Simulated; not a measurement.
Ta: geometry relaxation (part 1 of 3)

The run: geometry relaxation of Ta (slab, 27 atoms in the cell). Method and program: DFT PBE+D3(BJ), scalar-relativistic, plane waves, PAW, no spin polarisation.

The structure derives from an entry of the Crystallography Open Database. The input holds or restrains some coordinates. It belongs to a series of runs on one base structure; here: clean slab, lower planes held. Figures and captions count atoms from 1; the log counts them from 0 in places.

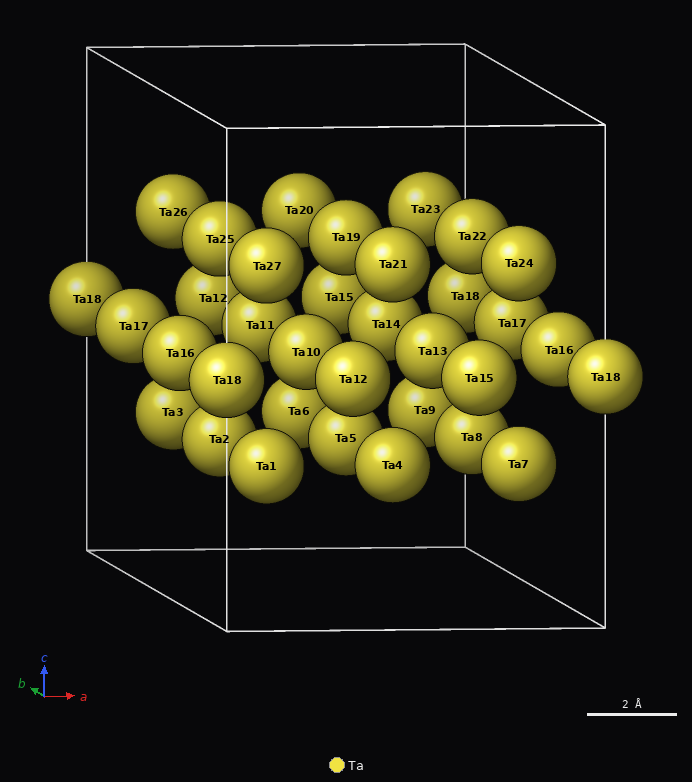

Figure 1. The input geometry (spheres-only view of the cell of the calculation, with the vacuum cut short, seen slightly off an axis; atoms are numbered from 1 in the order of the input). An atom can appear more than once, as a periodic image.

**Input**
```yaml
crystal:
  lattice:
    - [8.5345418624, 0.0, 0.0]
    - [-2.8448472875, 8.0464432336, 0.0]
    - [0.0, 0.0, 20.6456161669]
  atoms:
    - { symbol: Ta, position: [0.1666666667, 0.1666666667, 0.3874914624] }
    - { symbol: Ta, position: [0.1666666667, 0.5, 0.3874914624] }
    - { symbol: Ta, position: [0.1666666667, 0.8333333333, 0.3874914624] }
    - { symbol: Ta, position: [0.5, 0.1666666667, 0.3874914624] }
    - { symbol: Ta, position: [0.5, 0.5, 0.3874914624] }
    - { symbol: Ta, position: [0.5, 0.8333333333, 0.3874914624] }
    - { symbol: Ta, position: [0.8333333333, 0.1666666667, 0.3874914624] }
    - { symbol: Ta, position: [0.8333333333, 0.5, 0.3874914624] }
    - { symbol: Ta, position: [0.8333333333, 0.8333333333, 0.3874914624] }
    - { symbol: Ta, position: [0.3333333333, 0.3333333333, 0.5] }
    - { symbol: Ta, position: [0.3333333333, 0.6666666667, 0.5] }
    - { symbol: Ta, position: [0.3333333333, 0.0, 0.5] }
    - { symbol: Ta, position: [0.6666666667, 0.3333333333, 0.5] }
    - { symbol: Ta, position: [0.6666666667, 0.6666666667, 0.5] }
    - { symbol: Ta, position: [0.6666666667, 0.0, 0.5] }
    - { symbol: Ta, position: [0.0, 0.3333333333, 0.5] }
    - { symbol: Ta, position: [0.0, 0.6666666667, 0.5] }
    - { symbol: Ta, position: [0.0, 0.0, 0.5] }
    - { symbol: Ta, position: [0.5, 0.5, 0.6125085376] }
    - { symbol: Ta, position: [0.5, 0.8333333333, 0.6125085376] }
    - { symbol: Ta, position: [0.5, 0.1666666667, 0.6125085376] }
    - { symbol: Ta, position: [0.8333333333, 0.5, 0.6125085376] }
    - { symbol: Ta, position: [0.8333333333, 0.8333333333, 0.6125085376] }
    - { symbol: Ta, position: [0.8333333333, 0.1666666667, 0.6125085376] }
    - { symbol: Ta, position: [0.1666666667, 0.5, 0.6125085376] }
    - { symbol: Ta, position: [0.1666666667, 0.8333333333, 0.6125085376] }
    - { symbol: Ta, position: [0.1666666667, 0.1666666667, 0.6125085376] }
basis:
  ecutwfc: 420
kpoints:
  mp_grid: { grid: [3, 3, 1] }
hamiltonian:
  xc: pbe
  dispersion: d3bj
scf:
  occupations: { method: gaussian, width: 0.1 }
output:
  forces: true
  eigenvalues: true
  write_density: true
  write_potential: true
  elf: true
  volumetric_format: npy
relax:
  adjacent_minimum: "off"
  f_tol: 0.03
  max_steps: 70
  constraints: [{ sites: [0, 1, 2, 3, 4, 5, 6, 7, 8] }]
efield:
  axis: 3
  dipole_correction: true
  ramp_width: 0.04
```

Hardware: 8 threads of Intel Xeon (Granite Rapids), 32 GiB of memory available, shared host.

Run as:
```bash
dft run input.yaml --threads 8 --pin off --max-ram 20480MiB --backend cpu --events-out ev --progress --plain --runs-dir out
```

**What the program printed**
```
Engine: dft, x86_64-unknown-linux-gnu
Pseudopotentials: kind: paw
Pseudopotential: Ta, paw, valence charge 13, recommended cutoff 420 eV (normal), Ta.paw
Functional definition: PBE
  parameter kappa = 0.804
  parameter beta = 0.06672455060314922
  exchange = pbe_x(kappa = kappa, mu = beta*pi^2/3)
  correlation = pbe_c(beta = beta)
Crystal: 27 atoms, lattice volume = 1417.790 Å³
Basis set: ecut = 420 eV, 27675 PW (Γ), exchange–correlation on 120×120×288 points (8 copies of the dense FFT grid, shifted against one another)
Bands: 211, of which v1, the nominal top of the filled ones, is band 176 counted from 1 (175 counted from 0)
Symmetry: 36 space group operations
k-points: 4 of 9
Non-local potential: Ta, projectors of the file, l = 0: 3, l = 1: 2, l = 2: 2, l = 3: 1
PAW form: soft (Blöchl's): semilocal exchange-correlation on the pseudo side does not see the compensation charge
PAW one-centre angular grid: Ta, 590 points (default); XC on 64 Gauss nodes
Initial density: superposition of atomic densities (neutral atoms: chi_scale 0, normalization atom), corrected by the library's trained network
Initial wavefunctions: pseudopotential atomic-orbital guess
Functional: x = pbe(κ = 0.804, μ = 0.2195149727645171), c = pbe(β = 0.06672455060314922)
SCF iter   1: F=—  HF=-268161.805761 eV  |F-HF|=—  |Δ(HF+E_count)|=         —  Δρ=3.74e-3  dr2=5.61e-1  ethr=1.77e-3  p=-0.000 e·Å  D=-2.62e-14 V/Å  ΔV_dip=0.00 eV  dr2_dipole=1.78e-11  V_vac-E_F(+/−)=4.85/4.85 eV  ⟨swp⟩=12.0  Hψ=4346  notcnv=0
efield: sawtooth ramp at fractional position 0.9800 (placed from the atoms, in the widest stretch of the axis that holds none; the zero of the levels goes with the place), width 0.0400; the density the first Hamiltonian is built on has a dipole p = -0.000 e·Å; the dipole correction subtracts the counter field D = -2.62e-14 V/Å, which shifts the + side's vacuum level by +0.00 eV against the − side's; the planar-averaged density in the ramp window peaks in size at 2.6e-5 e/Å³
preconditioner: auto → LDOS  [metal: Δε(μ)=0.042 eV  Ē_g=3.491 eV  σ=0.100 eV  W_gap=0.23  n_scr=228 (ndim 8)  ℏωp=11.5 eV  f_vac=0.561  D(μ)=41.15/eV (n_scr^D=280)  β→1.0]
SCF iter   2: F=—  HF=-268161.761463 eV  |F-HF|=—  |Δ(HF+E_count)|=   4.43e-2  Δρ=1.27e-3  dr2=2.29e-2  ethr=1.60e-4  p=-0.000 e·Å  D=-1.14e-6 V/Å  ΔV_dip=0.00 eV  dr2_dipole=1.78e-10  V_vac-E_F(+/−)=4.78/4.78 eV  ⟨swp⟩=2.0  Hψ=1191  notcnv=0  defer=22
SCF iter   3: F=—  HF=-268161.767665 eV  |F-HF|=—  |Δ(HF+E_count)|=   6.20e-3  Δρ=3.48e-4  dr2=2.16e-3  ethr=6.52e-6  p=0.000 e·Å  D=1.08e-7 V/Å  ΔV_dip=-0.00 eV  dr2_dipole=5.44e-10  V_vac-E_F(+/−)=4.81/4.81 eV  ⟨swp⟩=2.2  Hψ=1041  notcnv=0  defer=22
SCF iter   4: F=—  HF=-268161.769776 eV  |F-HF|=—  |Δ(HF+E_count)|=   2.11e-3  Δρ=1.10e-4  dr2=2.72e-4  ethr=6.16e-7  p=-0.000 e·Å  D=-1.01e-7 V/Å  ΔV_dip=0.00 eV  dr2_dipole=3.19e-10  V_vac-E_F(+/−)=4.82/4.82 eV  ⟨swp⟩=3.8  Hψ=1690  notcnv=0  defer=22
iter 5 did not close the SCF: its close was put off for the readings that it lacked (scf_convergence_deferred on its scf_iter line)
SCF iter   5: F=-268161.769792 eV  HF=-268161.769792 eV  |F-HF|=4.16e-8  |Δ(HF+E_count)|=   1.64e-5  Δρ=3.50e-5  dr2=2.05e-5  ethr=7.75e-8  p=0.000 e·Å  D=2.64e-8 V/Å  ΔV_dip=-0.00 eV  dr2_dipole=3.76e-12  V_vac-E_F(+/−)=4.82/4.82 eV  ⟨swp⟩=2.0  Hψ=1308  notcnv=0  defer=22
SCF iter   6: F=-268161.769802 eV  HF=-268161.769801 eV  |F-HF|=9.72e-7  |Δ(HF+E_count)|=   8.91e-6  Δρ=9.09e-6  dr2=9.27e-7  ethr=5.84e-9  p=0.000 e·Å  D=1.81e-8 V/Å  ΔV_dip=-0.00 eV  dr2_dipole=1.24e-13  V_vac-E_F(+/−)=4.82/4.82 eV  ⟨swp⟩=31.0  Hψ=8836  notcnv=0
SCF 1 converged in 6 iterations: F = -268161.769802 eV  dr2 = 9.27e-7
  greatest PAW one-centre occupation: 0.999 electrons in one spin orbital (limit 2), on the Ta atom at site 26 (counted from 0), in its partial waves of l = 0
relax step   1: F+E_penalty+E_count = -268161.76980221 eV  Δ(F+E_penalty+E_count) = +0.000e0 eV  max|allowed force component| = 2.885e-1 eV/Å  Δτ_max = 0.0000 Å  (6 SCF iters, dr2 threshold 2.25e-5 eV, accepted)
Initial density: handed on by an earlier stage of this run
Initial wavefunctions: those handed on with the density
SCF iter   1: F=—  HF=-268162.523470 eV  |F-HF|=—  |Δ(HF+E_count)|=         —  Δρ=1.21e-2  dr2=2.33e1  ethr=3.10e-3  p=-0.000 e·Å  D=-1.56e-6 V/Å  ΔV_dip=0.00 eV  dr2_dipole=6.89e0  V_vac-E_F(+/−)=4.86/4.86 eV  ⟨swp⟩=6.2  Hψ=2050  notcnv=0  defer=28
efield: sawtooth ramp at fractional position 0.9800 (handed on by an earlier solve), width 0.0400; the density the first Hamiltonian is built on has a dipole p = -0.000 e·Å; the dipole correction subtracts the counter field D = -1.56e-6 V/Å, which shifts the + side's vacuum level by +0.00 eV against the − side's; the planar-averaged density in the ramp window peaks in size at 2.7e-6 e/Å³
preconditioner: auto → LDOS  [metal: Δε(μ)=0.021 eV  Ē_g=3.648 eV  σ=0.100 eV  W_gap=0.12  n_scr=228 (ndim 8)  ℏωp=11.5 eV  f_vac=0.572  D(μ)=46.90/eV (n_scr^D=362)  β→1.0]
SCF iter   2: F=—  HF=-268161.787652 eV  |F-HF|=—  |Δ(HF+E_count)|=   7.36e-1  Δρ=4.40e-3  dr2=1.17e0  ethr=3.10e-3  p=0.077 e·Å  D=9.77e-3 V/Å  ΔV_dip=-0.20 eV  dr2_dipole=1.48e-1  V_vac-E_F(+/−)=4.62/4.82 eV  ⟨swp⟩=2.8  Hψ=1066  notcnv=0  defer=76
SCF iter   3: F=—  HF=-268161.768034 eV  |F-HF|=—  |Δ(HF+E_count)|=   1.96e-2  Δρ=2.41e-3  dr2=4.10e-1  ethr=3.34e-4  p=0.018 e·Å  D=2.36e-3 V/Å  ΔV_dip=-0.05 eV  dr2_dipole=5.29e-2  V_vac-E_F(+/−)=4.80/4.85 eV  ⟨swp⟩=2.2  Hψ=1370  notcnv=0  defer=78
SCF iter   4: F=—  HF=-268161.720042 eV  |F-HF|=—  |Δ(HF+E_count)|=   4.80e-2  Δρ=5.99e-4  dr2=1.33e-2  ethr=1.17e-4  p=0.029 e·Å  D=3.69e-3 V/Å  ΔV_dip=-0.08 eV  dr2_dipole=7.19e-4  V_vac-E_F(+/−)=4.77/4.84 eV  ⟨swp⟩=2.5  Hψ=1517  notcnv=0  defer=78
SCF iter   5: F=—  HF=-268161.719062 eV  |F-HF|=—  |Δ(HF+E_count)|=   9.81e-4  Δρ=2.08e-4  dr2=7.63e-4  ethr=3.78e-6  p=0.018 e·Å  D=2.32e-3 V/Å  ΔV_dip=-0.05 eV  dr2_dipole=1.36e-7  V_vac-E_F(+/−)=4.79/4.84 eV  ⟨swp⟩=2.5  Hψ=1332  notcnv=0  defer=78
SCF iter   6: F=—  HF=-268161.720636 eV  |F-HF|=—  |Δ(HF+E_count)|=   1.57e-3  Δρ=7.37e-5  dr2=1.42e-4  ethr=2.17e-7  p=0.013 e·Å  D=1.70e-3 V/Å  ΔV_dip=-0.04 eV  dr2_dipole=4.90e-6  V_vac-E_F(+/−)=4.81/4.84 eV  ⟨swp⟩=2.2  Hψ=1307  notcnv=0  defer=78
SCF iter   7: F=—  HF=-268161.720671 eV  |F-HF|=—  |Δ(HF+E_count)|=   3.54e-5  Δρ=1.99e-5  dr2=8.20e-6  ethr=4.04e-8  p=0.010 e·Å  D=1.29e-3 V/Å  ΔV_dip=-0.03 eV  dr2_dipole=4.38e-9  V_vac-E_F(+/−)=4.82/4.84 eV  ⟨swp⟩=2.2  Hψ=1044  notcnv=0  defer=78
SCF iter   8: F=-268161.720681 eV  HF=-268161.720680 eV  |F-HF|=3.78e-7  |Δ(HF+E_count)|=   8.71e-6  Δρ=6.96e-6  dr2=1.23e-6  ethr=1.48e-9  p=0.009 e·Å  D=1.19e-3 V/Å  ΔV_dip=-0.02 eV  dr2_dipole=3.16e-8  V_vac-E_F(+/−)=4.82/4.84 eV  ⟨swp⟩=28.0  Hψ=8917  notcnv=0
SCF 2 converged in 8 iterations: F = -268161.720681 eV  dr2 = 1.23e-6
  greatest PAW one-centre occupation: 1.000 electrons in one spin orbital (limit 2), on the Ta atom at site 26 (counted from 0), in its partial waves of l = 0
relax step   2: F+E_penalty+E_count = -268161.72068054 eV  Δ(F+E_penalty+E_count) = +4.912e-2 eV  max|allowed force component| = 4.441e-1 eV/Å  Δτ_max = 0.1947 Å  (8 SCF iters, dr2 threshold 5.20e-6 eV, rejected (line search))
iter 1 solved again at ethr=1.61e-3 eV; its pass at ethr=3.10e-3 eV (dr2=5.65e0 eV) is discarded
SCF iter   1: F=—  HF=-268162.138756 eV  |F-HF|=—  |Δ(HF+E_count)|=         —  Δρ=6.68e-3  dr2=6.92e0  ethr=1.61e-3  p=0.009 e·Å  D=1.19e-3 V/Å  ΔV_dip=-0.02 eV  dr2_dipole=1.83e0  V_vac-E_F(+/−)=4.80/4.82 eV  ⟨swp⟩=1.2  Hψ=2603  notcnv=0  defer=57
efield: sawtooth ramp at fractional position 0.9800 (handed on by an earlier solve), width 0.0400; the density the first Hamiltonian is built on has a dipole p = 0.009 e·Å; the dipole correction subtracts the counter field D = 1.19e-3 V/Å, which shifts the + side's vacuum level by -0.02 eV against the − side's; the planar-averaged density in the ramp window peaks in size at 4.3e-6 e/Å³
preconditioner: auto → LDOS  [metal: Δε(μ)=0.005 eV  Ē_g=3.509 eV  σ=0.100 eV  W_gap=0.03  n_scr=228 (ndim 8)  ℏωp=11.5 eV  f_vac=0.562  D(μ)=41.79/eV (n_scr^D=280)  β→1.0]
SCF iter   2: F=—  HF=-268161.919719 eV  |F-HF|=—  |Δ(HF+E_count)|=   2.19e-1  Δρ=2.45e-3  dr2=2.43e-1  ethr=1.61e-3  p=-0.036 e·Å  D=-4.62e-3 V/Å  ΔV_dip=0.10 eV  dr2_dipole=1.80e-3  V_vac-E_F(+/−)=4.95/4.85 eV  ⟨swp⟩=2.2  Hψ=937  notcnv=0  defer=57
SCF iter   3: F=—  HF=-268161.904472 eV  |F-HF|=—  |Δ(HF+E_count)|=   1.52e-2  Δρ=1.29e-3  dr2=1.80e-1  ethr=6.92e-5  p=0.006 e·Å  D=7.44e-4 V/Å  ΔV_dip=-0.02 eV  dr2_dipole=3.87e-2  V_vac-E_F(+/−)=4.82/4.84 eV  ⟨swp⟩=3.0  Hψ=1555  notcnv=0  defer=67
SCF iter   4: F=—  HF=-268161.891168 eV  |F-HF|=—  |Δ(HF+E_count)|=   1.33e-2  Δρ=3.49e-4  dr2=1.61e-2  ethr=5.12e-5  p=-0.001 e·Å  D=-9.11e-5 V/Å  ΔV_dip=0.00 eV  dr2_dipole=2.97e-3  V_vac-E_F(+/−)=4.84/4.84 eV  ⟨swp⟩=2.0  Hψ=1055  notcnv=0  defer=68
SCF iter   5: F=—  HF=-268161.890837 eV  |F-HF|=—  |Δ(HF+E_count)|=   3.32e-4  Δρ=8.85e-5  dr2=3.34e-4  ethr=4.60e-6  p=-0.000 e·Å  D=-1.73e-5 V/Å  ΔV_dip=0.00 eV  dr2_dipole=6.75e-5  V_vac-E_F(+/−)=4.84/4.84 eV  ⟨swp⟩=2.0  Hψ=995  notcnv=0  defer=68
SCF iter   6: F=—  HF=-268161.890855 eV  |F-HF|=—  |Δ(HF+E_count)|=   1.77e-5  Δρ=3.14e-5  dr2=1.88e-5  ethr=9.51e-8  p=0.001 e·Å  D=8.62e-5 V/Å  ΔV_dip=-0.00 eV  dr2_dipole=3.14e-6  V_vac-E_F(+/−)=4.83/4.84 eV  ⟨swp⟩=3.0  Hψ=1449  notcnv=0  defer=68
SCF iter   7: F=—  HF=-268161.892051 eV  |F-HF|=—  |Δ(HF+E_count)|=   1.20e-3  Δρ=1.04e-5  dr2=2.58e-6  ethr=5.35e-9  p=0.002 e·Å  D=2.19e-4 V/Å  ΔV_dip=-0.00 eV  dr2_dipole=2.76e-7  V_vac-E_F(+/−)=4.83/4.84 eV  ⟨swp⟩=2.8  Hψ=1406  notcnv=0  defer=80
SCF iter   8: F=—  HF=-268161.892052 eV  |F-HF|=—  |Δ(HF+E_count)|=   9.77e-7  Δρ=2.68e-6  dr2=1.60e-7  ethr=7.36e-10  p=0.002 e·Å  D=2.39e-4 V/Å  ΔV_dip=-0.00 eV  dr2_dipole=3.96e-9  V_vac-E_F(+/−)=4.83/4.84 eV  ⟨swp⟩=3.2  Hψ=1655  notcnv=0  defer=80
SCF iter   9: F=-268161.892052 eV  HF=-268161.892052 eV  |F-HF|=6.69e-9  |Δ(HF+E_count)|=   2.51e-7  Δρ=7.47e-7  dr2=1.64e-8  ethr=2.85e-11  p=0.002 e·Å  D=2.47e-4 V/Å  ΔV_dip=-0.01 eV  dr2_dipole=4.55e-9  V_vac-E_F(+/−)=4.83/4.84 eV  ⟨swp⟩=23.0  Hψ=7842  notcnv=0
SCF 3 converged in 9 iterations: F = -268161.892052 eV  dr2 = 1.64e-8
relax step   3: F+E_penalty+E_count = -268161.89205210 eV  Δ(F+E_penalty+E_count) = -1.222e-1 eV  max|allowed force component| = 2.181e-2 eV/Å  Δτ_max = 0.0941 Å  (9 SCF iters, accepted)
```

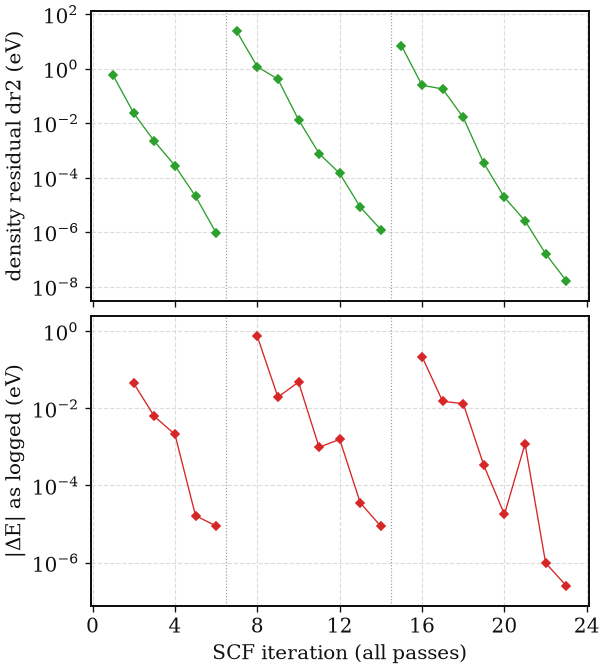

Figure 2. Convergence of the self-consistent field: density residual dr2 and size of the energy change against the SCF iteration. The dotted lines part the SCF passes of the relaxation: geometry steps, rejected trials and re-solves on a re-selected basis. The passes take 6, 8 and 9 iterations.

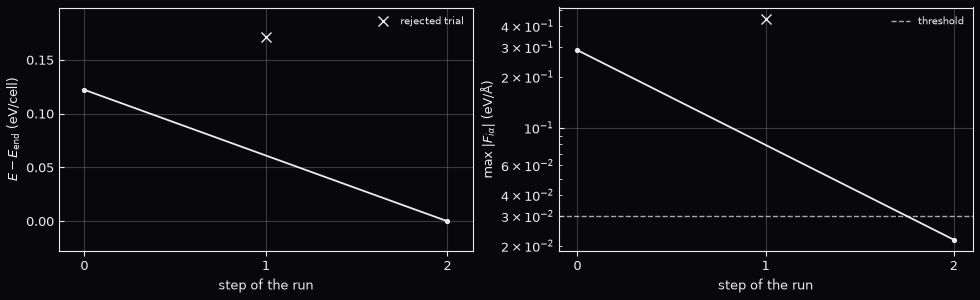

Figure 3. Progress of the restrained relaxation, step by step (the first geometry is step 0 here and step 1 in the log).
